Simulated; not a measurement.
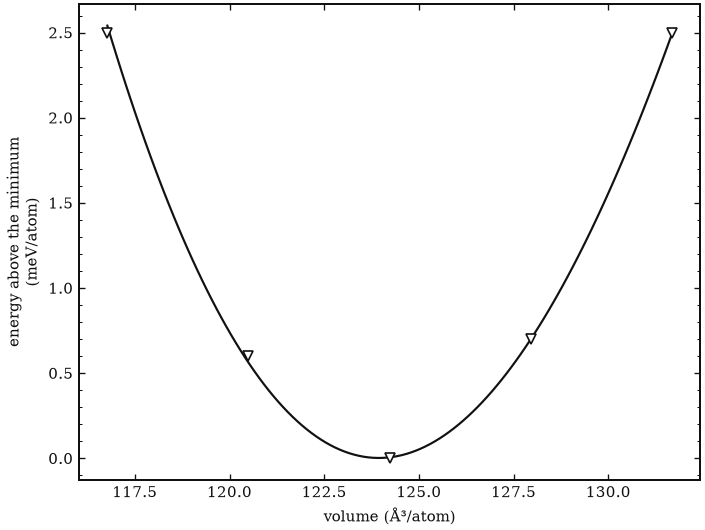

Plotted: energy above the minimum against volume for Cs, space group P6_3/mmc (No. 194).

Starting cell:
```
CELL_PARAMETERS angstrom
5.56591 0.00000 0.00000
-2.78295 4.82022 0.00000
0.00000 0.00000 18.52158
ATOMIC_POSITIONS crystal
Cs 0.00000 0.00000 0.00000
Cs 0.33333 0.66667 0.25000
Cs 0.00000 0.00000 0.50000
Cs 0.66667 0.33333 0.75000
```

Method: third-order Birch-Murnaghan fit to density functional energies at scaled volumes of the given relaxed cell, shape and atoms relaxed at each volume (as far as symmetry leaves them free); energies count from the fitted minimum; plane waves with PAW datasets, Γ-centred k mesh. Level: r2SCAN, no spin polarisation.

wave cutoff 500 eV; k mesh 9×9×4; occupations Gaussian; smearing width 0.1 eV.

From this curve and the settings, what does the calculation give for the pressure at the same points?

The pressure falls from 0.12 GPa at volume 116.8 Å³/atom to −0.10 GPa at 131.7 Å³/atom, and changes sign near 124.2 Å³/atom.

```json
{"volume (Å³/atom)": "116.8", "pressure (GPa)": "0.12"}
{"volume (Å³/atom)": "120.5", "pressure (GPa)": "0.06"}
{"volume (Å³/atom)": "124.2", "pressure (GPa)": "0.00"}
{"volume (Å³/atom)": "128.0", "pressure (GPa)": "-0.05"}
{"volume (Å³/atom)": "131.7", "pressure (GPa)": "-0.10"}
```

Wall time of the runs with 4 atoms in the input, where recorded: r2SCAN fixed-volume relaxation (4 runs), 1.9 to 2.2 min each; r2SCAN cell relaxation, 2.2 min. They ran on one thread of Arm Neoverse V2. The times give a sense of scale, and aren't a controlled comparison. The hosts were shared, so the times are rough. The program was a development build.
